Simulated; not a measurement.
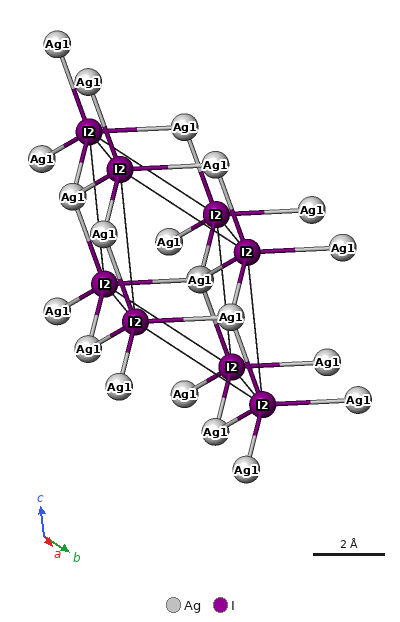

**Figure 1.** The structure as given in the input (ball-and-stick view of the cell of the calculation, seen slightly off an axis; neighbours outside the cell are drawn fainter; atoms are numbered from 1 in the order of the input).

# What a change does: single-point calculation on AgI

System: AgI (I-4m2, 2 atoms in the cell).
Method of the first run: DFT LDA, scalar-relativistic, plane waves, PAW, no spin polarisation.

The structure derives from a Materials Project entry. Text and figures count atoms from 1; the logs count them from 0 in places.

### The input, the first run
```yaml
crystal:
  lattice:
    - [-2.2453025837, 2.2453025837, 3.1716346899]
    - [2.2453025837, -2.2453025837, 3.1716346899]
    - [2.2453025837, 2.2453025837, -3.1716346899]
  atoms:
    - { symbol: Ag, position: [0.25, 0.75, 0.5] }
    - { symbol: I, position: [0.0, 0.0, 0.0] }
basis:
  ecutwfc: 420
kpoints:
  mp_grid: { grid: [8, 8, 8] }
hamiltonian:
  xc: lda
  pseudopotentials: { kind: paw }
scf:
  occupations: { method: gaussian, width: 0.05 }
output:
  forces: true
  stress: true
  eigenvalues: true
```

Launched with:
```bash
dft run input.yaml --threads 1 --pin off --max-ram 2048MiB --backend cpu --events-out ev --progress --plain --runs-dir out
```

Hardware: 1 thread of Arm Neoverse N1, 98 GiB of memory available, shared host.

### Output, shortened to warnings, some set-up lines, iterations and results (the first run)
```
Basis set: ecut = 420 eV, 1243 PW (Γ)
Symmetry: 8 space group operations
k-points: 59 of 512 (time reversal used)
Initial density: superposition of atomic densities (neutral atoms: chi_scale 0, normalization atom), corrected by the library's trained network
[...]
SCF iter   1: F=—  HF=-14814.316947 eV  |F-HF|=—  |Δ(HF+E_count)|=         —  Δρ=7.39e-3  dr2=2.68e-2  ethr=1.77e-3  ⟨swp⟩=6.2  Hψ=6421  notcnv=0
SCF iter   2: F=—  HF=-14814.310433 eV  |F-HF|=—  |Δ(HF+E_count)|=   6.51e-3  Δρ=3.65e-3  dr2=5.64e-3  ethr=7.44e-5  ⟨swp⟩=2.1  Hψ=3014  notcnv=0
SCF iter   3: F=—  HF=-14814.309060 eV  |F-HF|=—  |Δ(HF+E_count)|=   1.37e-3  Δρ=1.64e-3  dr2=7.56e-4  ethr=1.57e-5  ⟨swp⟩=2.0  Hψ=2238  notcnv=0
SCF iter   4: F=—  HF=-14814.308958 eV  |F-HF|=—  |Δ(HF+E_count)|=   1.02e-4  Δρ=5.14e-4  dr2=7.22e-5  ethr=2.10e-6  ⟨swp⟩=2.0  Hψ=1493  notcnv=0
SCF iter   5: F=—  HF=-14814.308958 eV  |F-HF|=—  |Δ(HF+E_count)|=   2.97e-8  Δρ=5.33e-5  dr2=1.34e-6  ethr=2.01e-7  ⟨swp⟩=1.9  Hψ=1858  notcnv=0
SCF iter   6: F=—  HF=-14814.308958 eV  |F-HF|=—  |Δ(HF+E_count)|=   1.12e-7  Δρ=1.37e-5  dr2=1.01e-7  ethr=3.72e-9  ⟨swp⟩=2.0  Hψ=1768  notcnv=0
SCF iter   7: F=-14814.308958 eV  HF=-14814.308958 eV  |F-HF|=9.56e-9  |Δ(HF+E_count)|=   2.32e-8  Δρ=4.29e-6  dr2=1.16e-8  ethr=2.78e-10  ⟨swp⟩=5.5  Hψ=5267  notcnv=0
SCF 1 converged in 7 iterations: F = -14814.308958 eV  dr2 = 1.16e-8
SCF converged after 7 iterations
Free energy (F): -14814.308958 eV
Harris-Foulkes:  -14814.308958 eV  (|F-HF|=9.56e-9)
Internal energy: -14814.308958 eV  (E = F + TS)
E sigma→0 (E₀):  -14814.308958 eV
Fermi energy:    8.066511 eV
--- Per-component energies (eV) ---
  E_band       = -763.470766
  E_kinetic    = 718.896925
  E_local      = -5368.455806  (includes V_loc(G=0)·N_el)
  E_nonlocal   = 3.267213
  E_hartree    = 2540.896378
  E_xc         = -310.119848
  E_vxc        = -362.184395  (∫ρ·V_xc dr)
  E_paw        = -8432.800245  (= ΣΔE_a)
  E_vpaw       = -836.794249  (= ΣTr[D̂ρ^β])
  E_aug_tail   = 0.000339  (compensation charges beyond the density's cutoff)
  E_ewald      = -3967.499936
  E_core_change = 1.506023  (= ΣΔE_core)
  E_smearing   = -0.000000  (= −TS)
  E_closure    = -0.000000  (closes the sum)
  Σ components = -14814.308958   (vs F -14814.308958, Δ=0.00e0)
--- Forces (eV/Å), atoms counted from 1 ---
  atom   1  Ag     0.00000000     0.00000000    -0.00000000
  atom   2  I     -0.00000000     0.00000000     0.00000000
  max |Σ_I F_I| component: 6.94e-18 eV/Å
--- Stress (GPa, compression-positive) ---
       -0.006313       0.000000       0.000000
        0.000000      -0.006313       0.000000
        0.000000       0.000000       0.002476
  P = ⅓ Tr σ = -0.0034 GPa (-0.034 kbar)
```

For the second run the input was changed thus:
```diff
-  mp_grid: { grid: [8, 8, 8] }
+  mp_grid: { grid: [10, 10, 10] }
```

How does the second run compare with the first run?

The free energy of the second run is 0.11 meV per atom lower, which measures how much it depends on this numerical setting. The number of SCF iterations is the same. The irreducible k-points go from 59 to 102. On the same kind of shared host the second run took about 1.7 times as long.

### Output, shortened to warnings, some set-up lines, iterations and results (the second run)
```
Basis set: ecut = 420 eV, 1243 PW (Γ)
Symmetry: 8 space group operations
k-points: 102 of 1000 (time reversal used)
Initial density: superposition of atomic densities (neutral atoms: chi_scale 0, normalization atom), corrected by the library's trained network
[...]
SCF iter   1: F=—  HF=-14814.317169 eV  |F-HF|=—  |Δ(HF+E_count)|=         —  Δρ=7.40e-3  dr2=2.69e-2  ethr=1.77e-3  ⟨swp⟩=6.4  Hψ=11168  notcnv=0
SCF iter   2: F=—  HF=-14814.310655 eV  |F-HF|=—  |Δ(HF+E_count)|=   6.51e-3  Δρ=3.65e-3  dr2=5.67e-3  ethr=7.47e-5  ⟨swp⟩=2.1  Hψ=5219  notcnv=0
SCF iter   3: F=—  HF=-14814.309277 eV  |F-HF|=—  |Δ(HF+E_count)|=   1.38e-3  Δρ=1.64e-3  dr2=7.58e-4  ethr=1.57e-5  ⟨swp⟩=2.0  Hψ=3860  notcnv=0
SCF iter   4: F=—  HF=-14814.309174 eV  |F-HF|=—  |Δ(HF+E_count)|=   1.03e-4  Δρ=5.15e-4  dr2=7.24e-5  ethr=2.11e-6  ⟨swp⟩=2.0  Hψ=2592  notcnv=0
SCF iter   5: F=—  HF=-14814.309174 eV  |F-HF|=—  |Δ(HF+E_count)|=   1.44e-7  Δρ=5.33e-5  dr2=1.33e-6  ethr=2.01e-7  ⟨swp⟩=1.9  Hψ=3209  notcnv=0
SCF iter   6: F=—  HF=-14814.309174 eV  |F-HF|=—  |Δ(HF+E_count)|=   1.06e-7  Δρ=1.37e-5  dr2=1.00e-7  ethr=3.70e-9  ⟨swp⟩=2.0  Hψ=3058  notcnv=0
SCF iter   7: F=-14814.309174 eV  HF=-14814.309174 eV  |F-HF|=9.33e-9  |Δ(HF+E_count)|=   2.30e-8  Δρ=4.25e-6  dr2=1.14e-8  ethr=2.78e-10  ⟨swp⟩=5.6  Hψ=9160  notcnv=0
SCF 1 converged in 7 iterations: F = -14814.309174 eV  dr2 = 1.14e-8
SCF converged after 7 iterations
Free energy (F): -14814.309174 eV
Harris-Foulkes:  -14814.309174 eV  (|F-HF|=9.33e-9)
Internal energy: -14814.309174 eV  (E = F + TS)
E sigma→0 (E₀):  -14814.309174 eV
Fermi energy:    8.066357 eV
--- Per-component energies (eV) ---
  E_band       = -763.480164
  E_kinetic    = 718.895886
  E_local      = -5368.443436  (includes V_loc(G=0)·N_el)
  E_nonlocal   = 3.263814
  E_hartree    = 2540.885400
  E_xc         = -310.120520
  E_vxc        = -362.185138  (∫ρ·V_xc dr)
  E_paw        = -8432.796743  (= ΣΔE_a)
  E_vpaw       = -836.788750  (= ΣTr[D̂ρ^β])
  E_aug_tail   = 0.000339  (compensation charges beyond the density's cutoff)
  E_ewald      = -3967.499936
  E_core_change = 1.506023  (= ΣΔE_core)
  E_smearing   = -0.000000  (= −TS)
  E_closure    = -0.000000  (closes the sum)
  Σ components = -14814.309174   (vs F -14814.309174, Δ=0.00e0)
--- Forces (eV/Å), atoms counted from 1 ---
  atom   1  Ag     0.00000000     0.00000000    -0.00000000
  atom   2  I     -0.00000000     0.00000000     0.00000000
  max |Σ_I F_I| component: 1.04e-17 eV/Å
--- Stress (GPa, compression-positive) ---
       -0.008475       0.000000       0.000000
        0.000000      -0.008475       0.000000
        0.000000       0.000000       0.000358
  P = ⅓ Tr σ = -0.0055 GPa (-0.055 kbar)
```

### The two runs side by side

```csv
quantity,the first run,the second run
outcome,converged,converged
free energy per atom (eV),−7407.1545,−7407.1546
gap on the mesh (eV),1.06,1.06
pressure (GPa),0.00,−0.01
largest force (eV/Å),0.000,0.000
SCF iterations,7,7
irreducible k-points,59,102
plane waves at Γ,1243,1243
wall time (shared host),13 s,22 s
```
